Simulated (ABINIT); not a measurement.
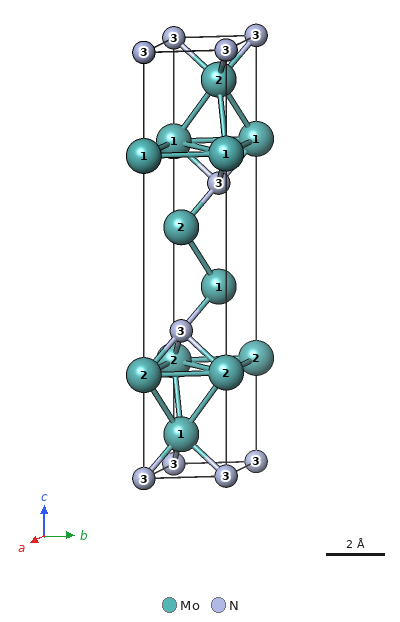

Fig. 1: The structure as given in the input (ball-and-stick view of the cell 3 times as large as that of the calculation, set on its symmetry axes, seen slightly off an axis; atoms are numbered from 1 in the order of the input). An atom can appear more than once, as a periodic image. Near neighbours in the periodic cell (some may lie outside the picture): Mo has 9 Mo at 2.83 to 2.88 Å and 3 N at 2.15 Å; N has 6 Mo at 2.15 Å.

# Mo2N: geometry relaxation (part 1 of 4)

- system: Mo2N (R-3m, 3 atoms in the cell)
- method: Kohn-Sham DFT of a periodic cell, LDA, JTH PAW LDA v2.0, no spin polarisation (ABINIT 10.8.3)

The structure derives from a Materials Project entry.

**Input**
```
pp_dirpath "./"
pseudos "Mo.LDA_PW-JTH.xml, N.LDA_PW-JTH.xml"

acell 9.9617008428 9.9617008428 9.9617008428
rprim
     0.2733149574     0.1577984642     0.9488933443
    -0.2733149574     0.1577984642     0.9488933443
     0.0000000000    -0.3155969284     0.9488933443
ntypat 2
znucl 42 7
natom 3
typat 1 1 2
xred
     0.7571085200     0.7571085200     0.7571085200
     0.2428914800     0.2428914800     0.2428914800
     0.0000000000     0.0000000000     0.0000000000
chkprim 0
chksymtnons 0
tolsym 1.0e-6

ecut 26.0
pawecutdg 48.0

kptopt 1
ngkpt 8 8 8
nshiftk 1
shiftk 0.0 0.0 0.0

ixc 7

nband 21
occopt 3
tsmear 0.05 eV

nstep 100
tolvrs 1.0e-9

iomode 3
prtwf 0
prtden 0
prteig 0
prtebands 0

ionmov 22
ntime 60
tolmxf 5.0e-5
optcell 2
dilatmx 1.08
ecutsm 0.5
```

Launch command:
```bash
abinit run.abi > log 2>&1
```

**Log**
```
.Version 10.8.3 of ABINIT
 Symmetries : space group R-3 m (#166); Bravais hR (rhombohedral)
================================================================================
 Values of the parameters that define the memory need of the present run
     intxc =       0    ionmov =      22      iscf =      17    lmnmax =      18
     lnmax =       6     mgfft =      50  mpssoang =       3    mqgrid =    3001
     natom =       3  nloc_mem =       2    nspden =       1   nspinor =       1
    nsppol =       1      nsym =      12    n1xccc =       1    ntypat =       2
    occopt =       3   xclevel =       1
       mpw =        1961          nfft =      125000          nkpt =          65
 PAW method is used; the additional fine FFT grid is defined by:
   mgfftf=        72    nfftf =    373248
================================================================================
================================================================================

--------------------------------------------------------------------------------
------------- Echo of variables that govern the present computation ------------
--------------------------------------------------------------------------------
 -outvars: echo values of preprocessed input variables --------
            acell      9.9617008428E+00  9.9617008428E+00  9.9617008428E+00 Bohr
              amu      9.59400000E+01  1.40067400E+01
          chkprim           0
      chksymtnons           0
          dilatmx      1.08000000E+00
             ecut      2.60000000E+01 Hartree
           ecutsm      5.00000000E-01 Hartree
           ionmov          22
                       outvar_i_n : Printing only first  50 k-points.
              ixc           7
                       outvar_i_n : Printing only first  50 k-points.
         kptrlatt        8    0    0      0    8    0      0    0    8
          kptrlen      4.35629095E+01
            natom           3
            nband          21
            ngfft          50      50      50
          ngfftdg          72      72      72
             nkpt          65
            nstep         100
             nsym          12
            ntime          60
           ntypat           2
                       prtocc : prtvol=0, do not print more k-points.
           occopt           3
          optcell           2
        pawecutdg      4.80000000E+01 Hartree
           prtden           0
        prtebands           0
           prteig           0
            prtwf           0
            rprim      2.7331495740E-01  1.5779846420E-01  9.4889334430E-01
                      -2.7331495740E-01  1.5779846420E-01  9.4889334430E-01
                       0.0000000000E+00 -3.1559692840E-01  9.4889334430E-01
          spgroup         166
           tolsym      1.00000000E-06
           tolvrs      1.00000000E-09
           tsmear      1.83746611E-03 Hartree
            typat      1  1  2
           useylm           1
                       outvars : Printing only first  50 k-points.
           xangst     -7.6994306990E-17 -1.6085677586E-16  1.1361388657E+01
                      -2.9851150998E-18  9.7540218041E-18  3.6448995526E+00
                       0.0000000000E+00  0.0000000000E+00  0.0000000000E+00
            xcart     -1.4549815346E-16 -3.0397525187E-16  2.1469912972E+01
                      -5.6410499929E-18  1.8432429836E-17  6.8878619108E+00
                       0.0000000000E+00  0.0000000000E+00  0.0000000000E+00
             xred      7.5710852000E-01  7.5710852000E-01  7.5710852000E-01
                       2.4289148000E-01  2.4289148000E-01  2.4289148000E-01
                       0.0000000000E+00  0.0000000000E+00  0.0000000000E+00
            znucl       42.00000    7.00000

================================================================================

 chkinp: Checking input parameters for consistency.

================================================================================
== DATASET  1 ==================================================================

--- !DatasetInfo
iteration_state: {dtset: 1, }
dimensions: {natom: 3, nkpt: 65, mband: 21, nsppol: 1, nspinor: 1, nspden: 1, mpw: 1961, }
cutoff_energies: {ecut:  26.0, pawecutdg:  48.0, }
electrons: {nelect:   3.30000000E+01, charge:   0.00000000E+00, occopt:   3.00000000E+00, tsmear:   1.83746611E-03, }
meta: {optdriver: 0, ionmov: 22, optcell: 2, iscf: 17, paral_kgb: 0, }
...

 Exchange-correlation functional for the present dataset will be:
  LDA: Perdew-Wang 92 LSD fit to Ceperley-Alder data - ixc=7
  J.P.Perdew and Y.Wang, PRB 45, 13244 (1992)

 Real(R)+Recip(G) space primitive vectors, cartesian coordinates (Bohr,Bohr^-1):
 R(1)=  2.7226818  1.5719411  9.4525916  G(1)=  0.1836425  0.1060260  0.0352637
 R(2)= -2.7226818  1.5719411  9.4525916  G(2)= -0.1836425  0.1060260  0.0352637
 R(3)=  0.0000000 -3.1438822  9.4525916  G(3)=  0.0000000 -0.2120521  0.0352637
 Unit cell volume ucvol=  2.4273662E+02 bohr^3
 Angles (23,13,12)=  3.17232435E+01  3.17232435E+01  3.17232435E+01 degrees

 Coarse grid specifications (used for wave-functions):

 getcut: wavevector=  0.0000  0.0000  0.0000  ngfft=  50  50  50
         ecut(hartree)=     30.326   => boxcut(ratio)=   2.02526

 Fine grid specifications (used for densities):

 getcut: wavevector=  0.0000  0.0000  0.0000  ngfft=  72  72  72
         ecut(hartree)=     55.987   => boxcut(ratio)=   2.14639

--- Pseudopotential description ------------------------------------------------
- pspini: atom type   1  psp file is ./Mo.LDA_PW-JTH.xml
 Pseudopotential format is: paw10
 basis_size (lnmax)=  6 (lmn_size= 18), orbitals=   0   0   1   1   2   2
 Spheres core radius: rc_sph= 2.20740211
 Shapefunction is SIN type: shapef(r)=[sin(pi*r/rshp)/(pi*r/rshp)]**2
 Radius for shape functions =  1.91008465
 Compensation charge density is not taken into account in XC energy/potential

- pspini: atom type   2  psp file is ./N.LDA_PW-JTH.xml
 Pseudopotential format is: paw10
 basis_size (lnmax)=  4 (lmn_size=  8), orbitals=   0   0   1   1
 Spheres core radius: rc_sph= 1.20497474
 Shapefunction is SIN type: shapef(r)=[sin(pi*r/rshp)/(pi*r/rshp)]**2
 Radius for shape functions =  1.00243812
 Compensation charge density is not taken into account in XC energy/potential

   1.89184767E+03                                ecore*ucvol(ha*bohr**3)
--------------------------------------------------------------------------------

================================================================================

=== [ionmov=22] Limited-memory Broyden-Fletcher-Goldfarb-Shanno method
================================================================================

--- Iteration: ( 1/60) Internal Cycle: (1/1)
--------------------------------------------------------------------------------

---SELF-CONSISTENT-FIELD CONVERGENCE--------------------------------------------

--- !BeginCycle
iteration_state: {dtset: 1, itime: 1, icycle: 1, }
solver: {iscf: 17, nstep: 100, nline: 4, wfoptalg: 10, }
tolerances: {tolvrs: 1.00E-09, }
...

     iter   Etot(hartree)      deltaE(h)  residm     nres2
 ETOT  1  -147.21807676299    -1.472E+02 9.122E-01 1.142E+02
 ETOT  2  -148.19906610548    -9.810E-01 1.190E-01 2.033E+01
 ETOT  3  -148.19179333719     7.273E-03 2.212E-02 2.048E+00
 ETOT  4  -148.19183231980    -3.898E-05 8.791E-03 9.543E-01
 ETOT  5  -148.19156216640     2.702E-04 5.256E-03 4.242E-02
 ETOT  6  -148.19157728164    -1.512E-05 1.441E-03 1.639E-03
 ETOT  7  -148.19157824339    -9.618E-07 5.907E-04 9.601E-04
 ETOT  8  -148.19157793002     3.134E-07 1.398E-03 1.663E-05
 ETOT  9  -148.19157793256    -2.542E-09 7.593E-04 5.386E-06
 ETOT 10  -148.19157793097     1.597E-09 1.297E-03 6.640E-07
 ETOT 11  -148.19157793085     1.142E-10 5.647E-04 5.945E-08
 ETOT 12  -148.19157793083     2.186E-11 7.515E-04 1.185E-09
 ETOT 13  -148.19157793083     8.242E-13 2.983E-04 2.335E-10

 At SCF step   13       nres2   =  2.33E-10 < tolvrs=  1.00E-09 =>converged.

 Cartesian components of stress tensor (hartree/bohr^3)
  sigma(1 1)=  3.70924048E-04  sigma(3 2)=  0.00000000E+00
  sigma(2 2)=  3.70924060E-04  sigma(3 1)=  0.00000000E+00
  sigma(3 3)=  5.06693103E-04  sigma(2 1)=  0.00000000E+00

--- !ResultsGS
iteration_state: {dtset: 1, itime: 1, icycle: 1, }
comment   : Summary of ground state results
lattice_vectors:
- [  2.7226818,   1.5719411,   9.4525916, ]
- [ -2.7226818,   1.5719411,   9.4525916, ]
- [  0.0000000,  -3.1438822,   9.4525916, ]
lattice_lengths: [   9.96170,    9.96170,    9.96170, ]
lattice_angles: [ 31.723,  31.723,  31.723, ] # degrees, (23, 13, 12)
lattice_volume:   2.4273662E+02
convergence: {deltae:  8.242E-13, res2:  2.335E-10, residm:  2.983E-04, diffor: null, }
etotal    :  -1.48191578E+02
entropy   :   0.00000000E+00
fermie    :   5.07131186E-01
cartesian_stress_tensor: # hartree/bohr^3
- [  3.70924048E-04,   0.00000000E+00,   0.00000000E+00, ]
- [  0.00000000E+00,   3.70924060E-04,   0.00000000E+00, ]
- [  0.00000000E+00,   0.00000000E+00,   5.06693103E-04, ]
pressure_GPa:  -1.2244E+01
xred      :
- [  7.5711E-01,   7.5711E-01,   7.5711E-01, Mo]
- [  2.4289E-01,   2.4289E-01,   2.4289E-01, Mo]
- [  0.0000E+00,   0.0000E+00,   0.0000E+00,  N]
cartesian_forces: # hartree/bohr
- [ -3.96279758E-18,   1.35082610E-18,  -7.01805736E-03, ]
- [  3.38455642E-18,   2.08352848E-19,   7.01805736E-03, ]
- [  5.78241159E-19,  -1.55917895E-18,   2.89120579E-19, ]
force_length_stats: {min:   1.68789589E-18, max:   7.01805736E-03, mean:   4.67870491E-03, }
...

 Integrated electronic density in atomic spheres:
 ------------------------------------------------
 Atom  Sphere_radius  Integrated_density
    1        2.20740         11.29725484
    2        2.20740         11.29725484
    3        1.20497          2.55312327

---OUTPUT-----------------------------------------------------------------------

 Cartesian coordinates (xcart) [bohr]
 -1.45498153464225E-16 -3.03975251869002E-16  2.14699129721021E+01
 -5.64104999285012E-18  1.84324298358456E-17  6.88786191081972E+00
  0.00000000000000E+00  0.00000000000000E+00  0.00000000000000E+00
 Reduced coordinates (xred)
  7.57108520000000E-01  7.57108520000000E-01  7.57108520000000E-01
  2.42891480000000E-01  2.42891480000000E-01  2.42891480000000E-01
  0.00000000000000E+00  0.00000000000000E+00  0.00000000000000E+00
 Cartesian forces (fcart) [Ha/bohr]; max,rms= 7.01806E-03 3.30834E-03 (free atoms)
 -3.96279757586982E-18  1.35082610097682E-18 -7.01805736141676E-03
  3.38455641721089E-18  2.08352848009551E-19  7.01805736141676E-03
  5.78241158658936E-19 -1.55917894898638E-18  2.89120579329468E-19
 Gradient of E wrt nuclear positions in reduced coordinates (gred)
  6.63388302568297E-02  6.63388302568297E-02  6.63388302568297E-02
 -6.63388302568297E-02 -6.63388302568297E-02 -6.63388302568297E-02
 -1.85636800770528E-18  1.29236539765045E-18 -7.63481369259016E-18
 Scale of Primitive Cell (acell) [bohr]
  9.96170084280000E+00  9.96170084280000E+00  9.96170084280000E+00
 Real space primitive translations (rprimd) [bohr]
  2.72268184148143E+00  1.57194109381369E+00  9.45259162764062E+00
 -2.72268184148143E+00  1.57194109381369E+00  9.45259162764062E+00
  0.00000000000000E+00 -3.14388218762737E+00  9.45259162764062E+00
 Unitary Cell Volume (ucvol) [Bohr^3]=  2.42736624635107E+02
 Angles (23,13,12)= [degrees]
  3.17232435233055E+01  3.17232435233055E+01  3.17232435274876E+01
 Lengths [Bohr]
  9.96170084329450E+00  9.96170084329450E+00  9.96170084316038E+00
 Stress tensor in cartesian coordinates (strten) [Ha/bohr^3]
  3.70924048065373E-04  0.00000000000000E+00  0.00000000000000E+00
  0.00000000000000E+00  3.70924059773264E-04  0.00000000000000E+00
  0.00000000000000E+00  0.00000000000000E+00  5.06693103392297E-04
 Total energy (etotal) [Ha]= -1.48191577930828E+02

--- Iteration: ( 2/60) Internal Cycle: (1/1)
--------------------------------------------------------------------------------

---SELF-CONSISTENT-FIELD CONVERGENCE--------------------------------------------

--- !BeginCycle
iteration_state: {dtset: 1, itime: 2, icycle: 1, }
solver: {iscf: 17, nstep: 100, nline: 4, wfoptalg: 10, }
tolerances: {tolvrs: 1.00E-09, }
...

     iter   Etot(hartree)      deltaE(h)  residm     nres2
 ETOT  1  -148.23367518420    -1.482E+02 7.448E+03 1.090E+02
 ETOT  2  -148.19384098909     3.983E-02 3.057E+01 1.532E+01
 ETOT  3  -148.19207354851     1.767E-03 5.904E-01 3.893E+00
 ETOT  4  -148.19141614532     6.574E-04 1.014E-01 2.808E-01
 ETOT  5  -148.19148611582    -6.997E-05 2.274E-02 2.844E-02
 ETOT  6  -148.19148421814     1.898E-06 4.145E-03 1.751E-03
 ETOT  7  -148.19148408416     1.340E-07 1.333E-04 1.208E-04
 ETOT  8  -148.19148404758     3.657E-08 2.999E-04 2.729E-06
 ETOT  9  -148.19148405013    -2.549E-09 6.604E-05 1.424E-06
 ETOT 10  -148.19148404981     3.169E-10 1.463E-04 5.963E-08
 ETOT 11  -148.19148404981     7.276E-12 3.250E-05 2.212E-09
 ETOT 12  -148.19148404981    -2.842E-14 7.012E-05 2.292E-10

 At SCF step   12       nres2   =  2.29E-10 < tolvrs=  1.00E-09 =>converged.

 Cartesian components of stress tensor (hartree/bohr^3)
  sigma(1 1)= -1.48193269E-04  sigma(3 2)=  0.00000000E+00
  sigma(2 2)= -1.48193256E-04  sigma(3 1)=  0.00000000E+00
  sigma(3 3)= -3.24414318E-05  sigma(2 1)=  0.00000000E+00
```

Timing: the LDA cell relaxation behind this (3 atoms in its input) took 21 min on one thread of Arm Neoverse V2. The host was shared with other jobs, which can slow a run.
